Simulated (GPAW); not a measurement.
# MnO2 (P6_3/mmc) in GPAW: dielectric tensor with LDA

Aim: the dielectric tensor of MnO2 with LDA.

Everything below comes from runs of GPAW 26.7.0. Logs are shortened: lines on timing, memory, paths and dates and some standing lists are left out, and cuts for length are marked. The log counts tension as positive stress, the text compression.

## 1. Starting point

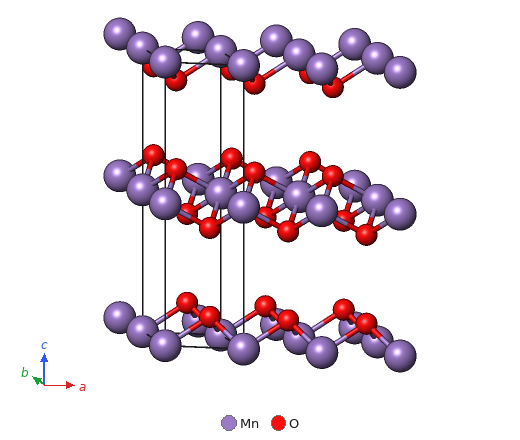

The structure, seen slightly off an axis (manganese light purple, oxygen red).

Measurements of this composition are mostly on another form, of space group No. 136.

## 2. Dielectric tensor, LDA, collinear spin, ferromagnetic start

Input file run.py:

```python
import numpy as np
from ase import Atoms
from ase.dft.bandgap import bandgap
from ase.io import write
from gpaw import GPAW, PW
from gpaw.response.df import DielectricFunction

atoms = Atoms(['Mn', 'Mn', 'O', 'O', 'O', 'O'],
              cell=[[2.8549554371, 0.0, 0.0],
                    [-1.4274777185, 2.4724639352, 0.0],
                    [0.0, 0.0, 10.2217427273]],
              scaled_positions=[[0.0, 0.0, 0.5],
                                [0.0, 0.0, 0.0],
                                [0.6666666667, 0.3333333333, 0.40685645],
                                [0.6666666667, 0.3333333333, 0.09314355],
                                [0.3333333333, 0.6666666667, 0.59314355],
                                [0.3333333333, 0.6666666667, 0.90685645]],
              pbc=True)
atoms.set_initial_magnetic_moments([5.0, 5.0, 0.0, 0.0, 0.0, 0.0])

calc = GPAW(mode=PW(600),
            xc='LDA',
            kpts={'size': (9, 9, 2), 'gamma': True},
            occupations={'name': 'fermi-dirac', 'width': 0.001},
            nbands=47,
            convergence={'density': 0.0001},
            maxiter=150,
            txt='gpaw.txt')
atoms.calc = calc
energy = atoms.get_potential_energy()
calc.write('gs.gpw')
write('result.traj', atoms)
print(f'Energy: {energy:.6f} eV')
print('Moments:', calc.get_magnetic_moments().round(3))
print('Fermi level:', round(calc.get_fermi_level(), 4), 'eV')
print(f'Gap: {bandgap(calc)[0]:.4f} eV, direct: {bandgap(calc, direct=True)[0]:.4f} eV')

for size in [(8, 8, 2), (12, 12, 3)]:
    name = 'x'.join(str(n) for n in size)
    dense = calc.fixed_density(kpts={'size': size, 'gamma': True},
                               nbands=81, convergence={'bands': 75, 'eigenstates': 1e-7},
                               update_fermi_level=True, txt=f'dense-{name}.txt')
    dense.write(f'{name}.gpw', mode='all')
    df = DielectricFunction(f'{name}.gpw', frequencies=np.array([0.0]), hilbert=False, eta=0.001,
                            ecut=80, nbands=75, intraband=False, txt=f'df-{name}.txt')
    for xc in ['RPA']:
        for direction in ['x', 'y', 'z', [0, 1, 1], [1, 0, 1], [1, 1, 0]]:
            e0, e = df.get_macroscopic_dielectric_constant(xc=xc, direction=direction)
            print(f'{name} {xc} {direction}: {e0:.4f} without, {e:.4f} with local fields')
```

Potentials or basis: the program's PAW data sets (release 1.2.1) made for this functional, pw.

The run is started by

```console
> OMP_NUM_THREADS=1 python run.py
```

gpaw.txt:

```text
__  _  _
 | _ |_)|_||  |
 |__||  | ||/\| - 26.7.0

Input parameters:
  mode=PW(ecut=600.0),
  convergence={'density': 0.0001},
  kpts=MonkhorstPack(size=(9, 9, 2), gamma=True),
  maxiter=150,
  nbands=47,
  occupations=Occupations(name='fermi-dirac', width=0.001),
  xc=XC(name='LDA')

Diagonalizing LCAO Hamiltonian
Converting LCAO to pw mode

        O

        O

       Mn
           O

           O

       Mn

Atoms  # Å, Bohr magnetons
|   | symbol |         x |        y |        z |    initial magnetic moments |
|---|--------|-----------|----------|----------|-----------------------------|
| 0 |     Mn |  0.000000 | 0.000000 | 5.110871 | ( 0.0000,  0.0000,  5.0000) |
| 1 |     Mn |  0.000000 | 0.000000 | 0.000000 | ( 0.0000,  0.0000,  5.0000) |
| 2 |      O |  1.427478 | 0.824155 | 4.158782 | ( 0.0000,  0.0000,  0.0000) |
| 3 |      O |  1.427478 | 0.824155 | 0.952089 | ( 0.0000,  0.0000,  0.0000) |
| 4 |      O | -0.000000 | 1.648309 | 6.062961 | ( 0.0000,  0.0000,  0.0000) |
| 5 |      O | -0.000000 | 1.648309 | 9.269653 | ( 0.0000,  0.0000,  0.0000) |

Unit cell  # Å
| periodic |         x |        y |         z |   lengths |     angles |
|----------|-----------|----------|-----------|-----------|------------|
|      yes |  2.854955 | 0.000000 |  0.000000 |  2.854955 |  90.000000 |
|      yes | -1.427478 | 2.472464 |  0.000000 |  2.854955 |  90.000000 |
|      yes |  0.000000 | 0.000000 | 10.221743 | 10.221743 | 120.000000 |

Number of symmetries: 12
Symmetry operations  # r_c * U_cc + t_c -> r_c
|    | kind |            matrix            |
|----|------|------------------------------|
|  0 |  σ   |  1, 1, 0,  0,-1, 0,  0, 0, 1 |
|  1 |  S6  |  1, 1, 0, -1, 0, 0,  0, 0,-1 |
|  2 |  E   |  1, 0, 0,  0, 1, 0,  0, 0, 1 |
|  3 |  C2  |  1, 0, 0, -1,-1, 0,  0, 0,-1 |
|  4 |  C2  |  0, 1, 0,  1, 0, 0,  0, 0,-1 |
|  5 |  C3  |  0, 1, 0, -1,-1, 0,  0, 0, 1 |
|  6 |  S6  |  0,-1, 0,  1, 1, 0,  0, 0,-1 |
|  7 |  σ   |  0,-1, 0, -1, 0, 0,  0, 0, 1 |
|  8 |  σ   | -1, 0, 0,  1, 1, 0,  0, 0, 1 |
|  9 |  i   | -1, 0, 0,  0,-1, 0,  0, 0,-1 |
| 10 |  C3  | -1,-1, 0,  1, 0, 0,  0, 0, 1 |
| 11 |  C2  | -1,-1, 0,  0, 1, 0,  0, 0,-1 |

BZ-sampling:
  Number of BZ points: 162
  Number of IBZ points: 24

  Monkhorst-Pack size: [9, 9, 2]
  Monkhorst-Pack shift: [0.0, 0.0, 0.25]

K-points  # in reciprocal-cell coordinates
|     |                                coordinates |     weight |
|-----|--------------------------------------------|------------|
|   0 | (  0.00000000,   0.00000000,   0.00000000) | 0.00617284 |
|   1 | (  0.00000000,   0.00000000,   0.50000000) | 0.00617284 |
|   2 | (  0.11111111,   0.00000000,   0.00000000) | 0.03703704 |
|   3 | (  0.11111111,   0.00000000,   0.50000000) | 0.03703704 |
|   4 | (  0.22222222,  -0.11111111,   0.00000000) | 0.03703704 |
|   5 | (  0.22222222,  -0.11111111,   0.50000000) | 0.03703704 |
|   6 | (  0.22222222,   0.00000000,   0.00000000) | 0.03703704 |
|   7 | (  0.22222222,   0.00000000,   0.50000000) | 0.03703704 |
|   8 | (  0.33333333,  -0.11111111,   0.00000000) | 0.07407407 |
|   9 | (  0.33333333,  -0.11111111,   0.50000000) | 0.07407407 |
| ... |                                            |            |
|  23 | (  0.44444444,   0.44444444,   0.50000000) | 0.03703704 |

Plane wave coefficients: 2428
Cutoff: 600.0 eV

Spin-components: 2 (collinear spins)
Bands:           47
Projectors:      32
Spin-degeneracy: 1
Datatype:        complex128

Parallelization:
  kpt:    1
  domain: 1
  band:   1

Density:
  Valence electrons: 54.0
  Components: 2
  Grid points: [18 18 60]
  Charge: 0.0  # |e|

Potential:
  Grid points: [18 18 60]

species:
  Mn:
    name:    Manganese
    Z:       25.0
    valence: 15
    core:    10
    charge:  0.0  # [|e|]
    compensation charges:
      type: gauss
      rc: 0.38  # [Å]
      lmax: 2
    cutoffs:
      filter: 2.14  # [Å]
      core: 0.86  # [Å]
    projectors
    | kind |    occ | energy [eV] | rcut [Å] |
    |------|--------|-------------|----------|
    |   3s |  2.000 |     -85.387 |    1.275 |
    |   4s |  2.000 |      -5.282 |    1.275 |
    |   3p |  6.000 |     -54.493 |    1.281 |
    |   4p |  0.000 |      -1.471 |    1.281 |
    |   3d |  5.000 |      -7.009 |    1.138 |
    |    d |        |      20.203 |    1.138 |

    Using partial waves for Mn as LCAO basis

  O:
    name:    Oxygen
    Z:       8.0
    valence: 6
    core:    2
    charge:  0.0  # [|e|]
    compensation charges:
      type: gauss
      rc: 0.21  # [Å]
      lmax: 2
    cutoffs:
      filter: 1.17  # [Å]
      core: 0.83  # [Å]
    projectors
    | kind |    occ | energy [eV] | rcut [Å] |
    |------|--------|-------------|----------|
    |   2s |  2.000 |     -23.752 |    0.688 |
    |   2p |  4.000 |      -9.195 |    0.598 |
    |    s |        |       3.459 |    0.688 |
    |    p |        |      18.016 |    0.598 |
    |    d |        |       0.000 |    0.619 |

    Using partial waves for O as LCAO basis

Reference energy: -71022.576221  # eV

eigensolver:
  PPCG
  Converge bands: occupied
  niter=2

density mixing:
  MSR1-Mixer
  Pratt-step length: 0.05
  Maximum mixing coefficient: 0.75
  Old densities: 10
  SVD Regularization: 0.005
  Good broyden scale: 1.0
  Trust region scale: 1.0
  Backstep threshold: 4.0
  History deletion threshold: 6.0
  Fourier metric: weight=20.0, sigma=0.015

occupation numbers:
  Fermi-Dirac:
    width: 0.0010  # eV

poisson solver:
  ecut: 4800.0  # eV

xc functional:
  name: None

convergence criteria:
- Maximum integral of absolute [dens]ity change: 0.0001 electrons / valence electron
- Maximum [total energy] change in last 3 cyles: 0.0005 eV / valence electron
- Maximum integral of absolute [eigenst]ate change: 4e-08 eV^2 / valence electron
maximum number of iterations: 150

SCF iterations
|iter     | |      energy | eigst |  dens |  magmom |
|---------|-|-------------|-------|-------|---------|
|iter:   1| |  -58.023584 | +0.39 |       | +10.0045|
|iter:   2| |  -56.009633 | -1.41 | -0.72 |  +9.8043|
|iter:   3| |  -53.952138 | -1.26 | -0.78 |  +8.3097|
|iter:   4| |  -54.265024 | -2.38 | -1.16 |  +7.3991|
|iter:   5| |  -54.403578 | -2.59 | -1.30 |  +6.2395|
|iter:   6| |  -54.424094 | -3.26 | -1.73 |  +5.8857|
|iter:   7| |  -54.425349c| -3.61 | -2.07 |  +5.9072|
|iter:   8| |  -54.422136c| -4.11 | -2.15 |  +5.9878|
|iter:   9| |  -54.422284c| -5.36 | -2.88 |  +5.9973|
|iter:  10| |  -54.422292c| -6.58 | -3.48 |  +6.0012|
|iter:  11| |  -54.422292c| -7.73c| -4.12c|  +6.0005|

Converged in 11 steps
Energy contributions relative to reference atoms: (reference = -71022.576221)

Energy contributions:
  Kinetic:          33.815628
  Coulomb:         -38.925954
  Zero:              0.598404
  External:          0.000000
  Xc:              -49.910369
  Entropy:          -0.000000
  Spinorbit:         0.000000
  ----------------------------
  Free energy:     -54.422292
  Extrapolated:    -54.422292

dipole moment: (-6.663061, -11.540761, -23.856100)  # |e|*Ang

Total magnetic moment: (0.000000, 0.000000, 6.000529)

Local magnetic moments
|        x |        y |        z |
|----------|----------|----------|
| 0.000000 | 0.000000 | 2.780176 |  # Mn   0
| 0.000000 | 0.000000 | 2.780195 |  # Mn   1
| 0.000000 | 0.000000 | 0.043544 |  # O    2
| 0.000000 | 0.000000 | 0.043536 |  # O    3
| 0.000000 | 0.000000 | 0.043544 |  # O    4
| 0.000000 | 0.000000 | 0.043536 |  # O    5

Fermi level: 2.998
Eigenvalues  # (at kpt = [0.000, 0.000, 0.000])
| band index |      eig [eV] | occ [0-1] |      eig [eV] | occ [0-1] |
|------------|---------------|-----------|---------------|-----------|
|          0 |       -78.167 |     1.000 |       -75.107 |     1.000 |
|        ... |               |           |               |           |
|         19 |         0.366 |     1.000 |         1.157 |     1.000 |
|         20 |         0.367 |     1.000 |         1.157 |     1.000 |
|         21 |         0.372 |     1.000 |         1.185 |     1.000 |
|         22 |         0.374 |     1.000 |         1.185 |     1.000 |
|         23 |         0.999 |     1.000 |         1.188 |     1.000 |
|         24 |         1.020 |     1.000 |         3.177 |     0.000 |
[... 8 lines left out ...]
|         33 |         5.507 |     0.000 |         6.952 |     0.000 |
|         34 |         9.085 |     0.000 |         9.340 |     0.000 |
|        ... |               |           |               |           |
|         46 |        24.853 |     0.000 |        25.589 |     0.000 |

Gap: 0.481 eV
Transition (v -> c):
  (s=0, k=2, n=29, [0.11, 0.00, 0.00]) -> (s=1, k=0, n=24, [0.00, 0.00, 0.00])
Direct/indirect transitions are different
Direct gap: 0.511 eV
Transition at: (s=0->1, k=0, n=29, [0.00, 0.00, 0.00])
# Writing to gs.gpw (mode='')
```

Wall time 24 min (1 thread of Intel Xeon Platinum 8175M at 2.50GHz (Skylake/Cascade Lake), shared host); peak memory 0.97 GiB.

Results:

```
Free energy                             : -54.4223 eV
Band gap on the k mesh                  : 0.48 eV, indirect (least direct gap 0.51 eV)
Net moment                              : 6.00 μB per cell
Site moments                            : Mn +2.78; O +0.04 μB
Electronic dielectric tensor (diagonal) : 7.61, 7.61, 2.38
```

Electronic dielectric tensor:
```
7.61 0.00 0.00
0.00 7.61 0.00
0.00 0.00 2.38
```

Caveat: the long-wavelength limit can be off by several per cent where d states take part; an odd mesh through Γ misses points on the zone boundary, where band edges often lie; only a ferromagnetic start was run, and an antiferromagnetic order may lie lower in energy.
